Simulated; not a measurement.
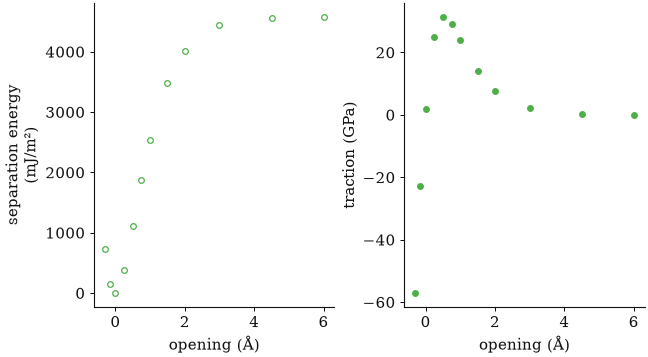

The picture above shows the separation energy and traction against opening for Mo, space group P6/mmm (No. 191).

Structure:
```yaml
crystal:
  lattice:
    - [-2.74882, 0.00000, 0.00000]
    - [-1.37441, -2.38055, 0.00000]
    - [0.00000, 0.00000, 10.13560]
  atoms:
    - { symbol: Mo, position: [0.00000, 0.00000, 0.87500] }
    - { symbol: Mo, position: [0.00000, 0.00000, 0.12500] }
    - { symbol: Mo, position: [0.00000, 0.00000, 0.37500] }
    - { symbol: Mo, position: [0.00000, 0.00000, 0.62500] }
```

Computed with an electronic-structure code: rigid opening of a crystal across a plane by lengthening cell vector c along the normal, one cut a cell, unrelaxed, by plane-wave density functional theory with PAW datasets, free energies less that of the undisturbed cell; scalar-relativistic. Level: r2SCAN, no spin polarisation.

wave cutoff 500 eV; k mesh 24×24×6; occupations Gaussian; smearing width 0.15 eV; k shift (0, 0, 0) (mesh steps); start relaxed; height of the cut 0 (fraction of cell vector c).

What work of separation does the curve reach?

The energy levels off at about 4580 mJ/m², the work of separating the two rigid halves, or 2290 mJ/m² for each new face on average.

Is the starting structure at a minimum along this coordinate?

Yes: the energy rises on both sides of the starting structure, which is therefore a minimum along this path.

Time and hardware: 12 of the runs behind this (r2SCAN single point; inputs of 4 atoms) took 32 to 65 s of wall time each (median 48 s), on 2 threads of Arm Neoverse V1. Launch command: `dft run input.yaml --threads 2 --pin off --max-ram 5120MiB --backend cpu --events-out ev --progress --plain --runs-dir out`. The hosts were shared with other jobs. The program was a development build.
